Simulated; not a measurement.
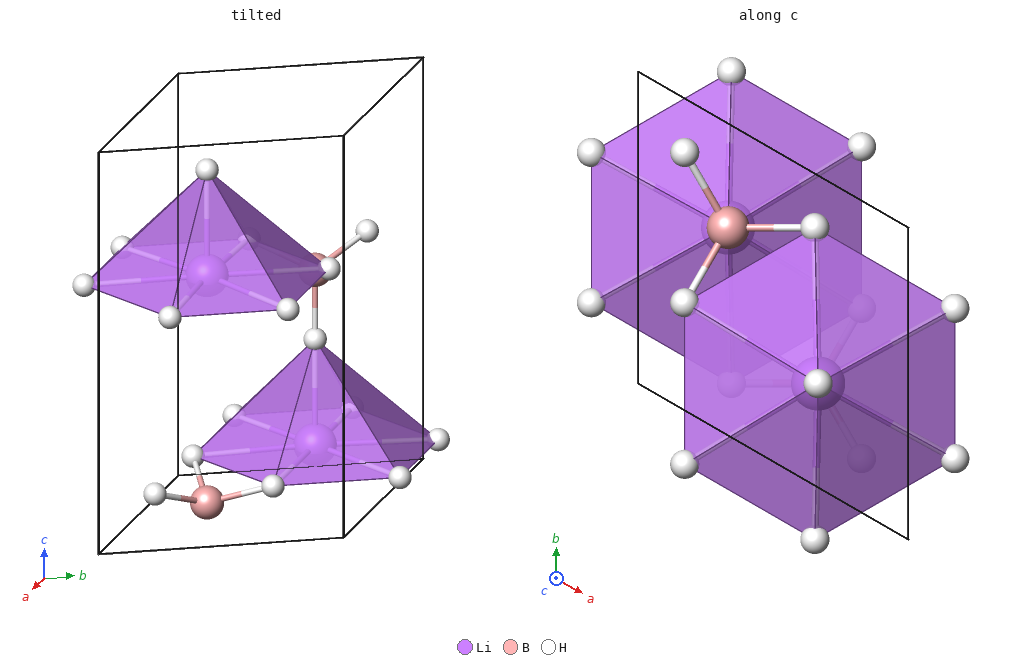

A polyhedral rendering, viewed slightly off an axis and along the c axis. The conventional unit cell is outlined; an atom on or near a face, edge or corner is repeated at each equivalent position. Some atoms of the next cells are drawn as well.

LiBH4, space group P6_3mc (No. 186), a = 4.123 Å, b = 4.123 Å, c = 7.022 Å, α = 90.00°, β = 90.00°, γ = 120.00°. Provenance: a measured structure from the Crystallography Open Database. Earlier steps of the study may have refined or changed the cell and positions. It was run through an electronic-structure code as a DFT input.

This one geometry was computed with an electronic-structure code (DFT, plane waves, PAW) at three levels of theory: PBE+D3(BJ), r2SCAN and LDA.

How does the band gap change with the level of theory?

Answer. LDA: a gap of 6.40 eV, indirect; PBE+D3(BJ): a gap of 6.84 eV, indirect; r2SCAN: a gap of 7.27 eV, indirect.

Collect the results in a table.

Answer.
| level | cutoff (eV) | k-mesh of the run's cell | gap (eV) | pressure (GPa) |
| --- | --- | --- | --- | --- |
| PBE+D3(BJ) | 420 | 6×6×4 | 6.84 | 0.0 |
| r2SCAN | 500 | 6×6×4 | 7.27 | 0.5 |
| LDA | 420 | 6×6×4 | 6.40 | -0.3 |

Gaps are taken on the k-mesh or band path of each run.

Wall-clock times with 12 atoms in the input: LDA single point, 8.9 s; PBE+D3(BJ) single point, 9 s; r2SCAN single point, 18 s. They ran on 4 threads of Arm Neoverse V2. This isn't a like-for-like benchmark. The hosts were shared, so the times are rough. The program was a development build.
